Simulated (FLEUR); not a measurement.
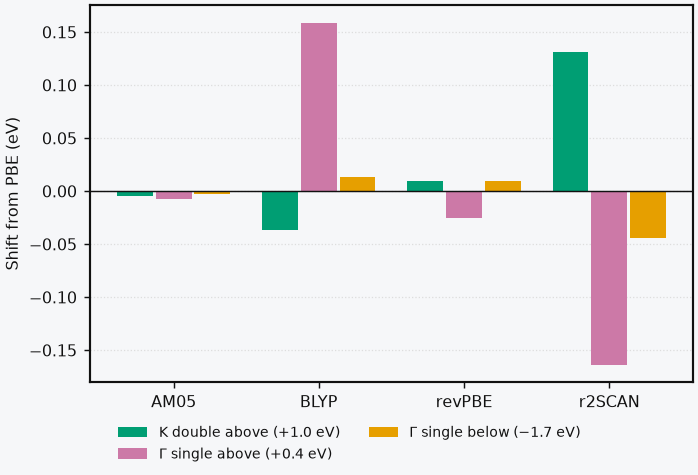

Levels near the Fermi level of hcp Sc, space group P6_3/mmc (No. 194), 2 atoms in the cell (a = 3.309 Å, c = 5.273 Å (hexagonal axes)), a metal, by five methods on one cell, as shifts from PBE. Each level is counted from the Fermi level of its run and named by k point, degeneracy (spin aside) and side; the legend gives its PBE energy.

Q: Which method departs most from PBE, and how?

A: r2SCAN: it moves K double above by +0.13 eV, Γ single above by −0.16 eV and Γ single below by −0.04 eV.

| method | K double above (eV) | Γ single above (eV) | Γ single below (eV) |
| --- | --- | --- | --- |
| AM05 | 0.98 | 0.41 | −1.66 |
| BLYP | 0.95 | 0.57 | −1.64 |
| PBE | 0.98 | 0.42 | −1.66 |
| revPBE | 0.99 | 0.39 | −1.65 |
| r2SCAN | 1.11 | 0.25 | −1.70 |

Settings. AM05: all-electron, 9×9×5 k mesh, Fermi-Dirac smearing of 0.05 eV (FLEUR MaX-R8.1 (later development tree)). BLYP: all-electron, 9×9×5 k mesh, Fermi-Dirac smearing of 0.05 eV (FLEUR). PBE: all-electron, 9×9×5 k mesh, Fermi-Dirac smearing of 0.05 eV (FLEUR MaX-R8.1 (later development tree)). revPBE: all-electron, 9×9×5 k mesh, Fermi-Dirac smearing of 0.05 eV (FLEUR). r2SCAN: all-electron, 9×9×5 k mesh, Fermi-Dirac smearing of 0.05 eV (FLEUR). No run carries moments or holds spin-orbit coupling.

With so many states at the Fermi level a magnetic or distorted state may lie lower. r2SCAN: the meta-GGA is that of a development version, with a GGA for the radial functions and cores and without core tails. The Fermi levels are those of this mesh and smearing.

Wall time of the runs with 2 atoms in the input: revPBE band structure, 24 s; PBE band structure, 30 s; BLYP band structure, 31 s; AM05 band structure, 34 s; r2SCAN band structure, 44 s. They ran on one thread of Arm Neoverse V1 or Arm Neoverse V2. Launch command: `inpgen -f crystal.txt -profile fastHighL; fleur_MPI; fleur_MPI (bands)`. This isn't a like-for-like benchmark. The hosts were shared, so the times are rough.
